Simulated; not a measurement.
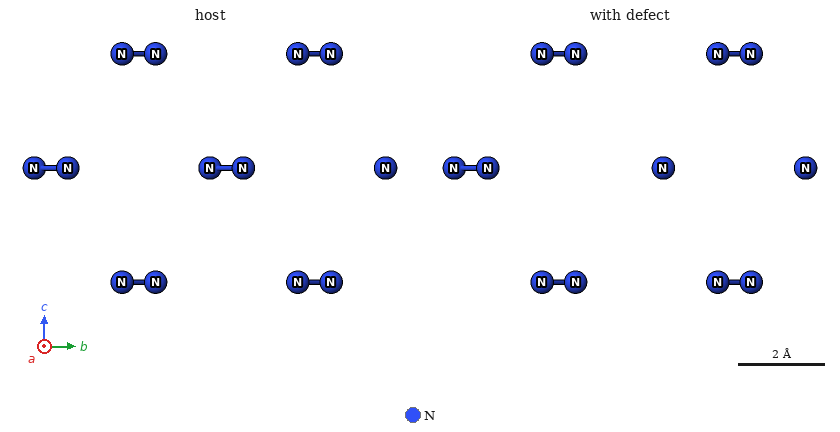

Left: perfect N. Right: the same region with one point defect, after relaxing the atoms in a supercell of 32 sites. Style: ball-and-stick. Shown: the atoms within 4.6 Å of one point, in a slice 5.0 Å thick across the line of sight, along the a axis.

Theory: DFT PBE+D3(BJ), scalar-relativistic, plane waves, PAW. Settings: plane-wave cutoff 420 eV; k-point mesh 2 × 2 × 2; occupations gaussian; smearing width 0.01 eV; mesh shifted by (0.5, 0.5, 0.5); collinear spin. The cell is small and the k-mesh coarse, so the numbers are rough. The axes drawn are those of the host's conventional cell.

**What kind of defect was made?**

A nitrogen atom is taken out (a vacancy).

The charge state of the cell is 0.

**How does the lattice respond?**

Around the empty N site the host had 1 N at 1.10 Å; after relaxation the nearest atoms are 1 N at 1.10 Å. The cell's net moment is 3.00 μB. At a tolerance of 0.02 Å the relaxed supercell has space group Imm2.

Wall times, where recorded: PBE+D3(BJ) single point (32 atoms), 5.5 s; PBE+D3(BJ) relaxation (31 atoms), 40 s. They ran on 4 threads of Arm Neoverse V2. This isn't a like-for-like benchmark. The machines were shared, and the program was a development build.
